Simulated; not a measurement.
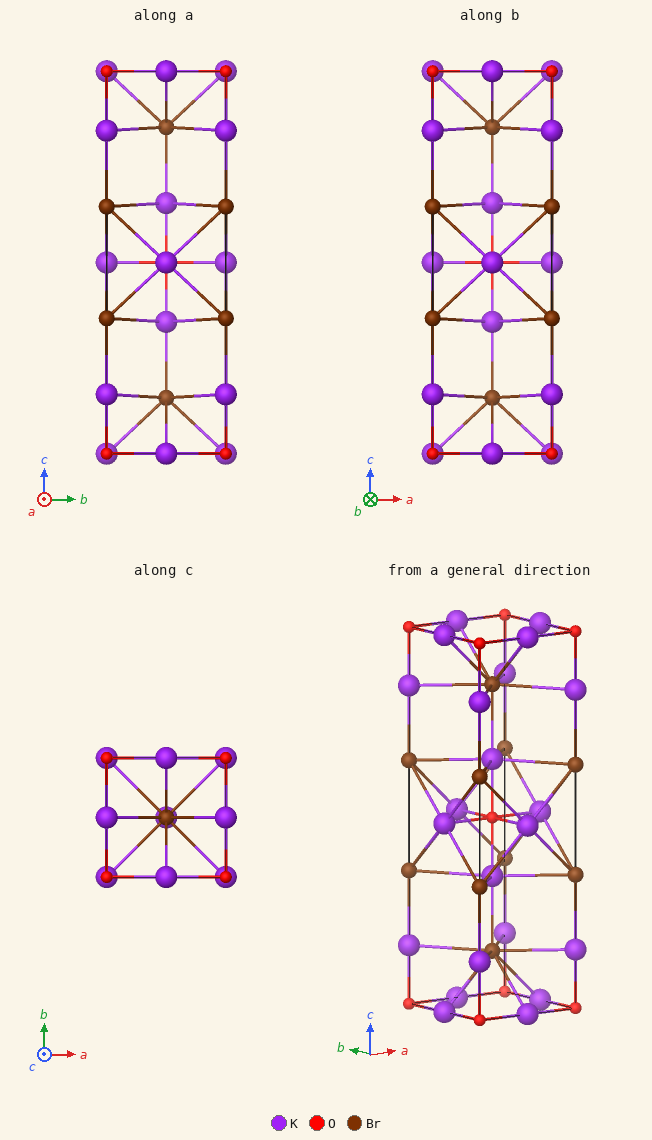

Ball-and-stick representation of a periodic structure, projected along the a axis, along the b axis, along the c axis and from a general direction. Lines trace the edges of the conventional unit cell.

Determine the stoichiometry.

Answer. K$_{4}$Br$_{2}$O. The cell holds 8 K, 4 Br, 2 O, counting shared atoms by their share.

Give the space group.

Answer. I4/mmm (No. 139), with K on 4c, K on 4e, O on 2a and Br on 4e.

How many neighbours does O have, and of what kind?

Answer. Six K in an octahedral arrangement.

About the cell: it is a structure as deposited in the Crystallography Open Database, scaled to 104.4 % of the listed volume, and it is unrelaxed. It went into a calculation with the program.

Time and hardware: the run behind this (7 atoms in its input) took 88 s of wall time on one thread (processor not recorded). The program was a development build.
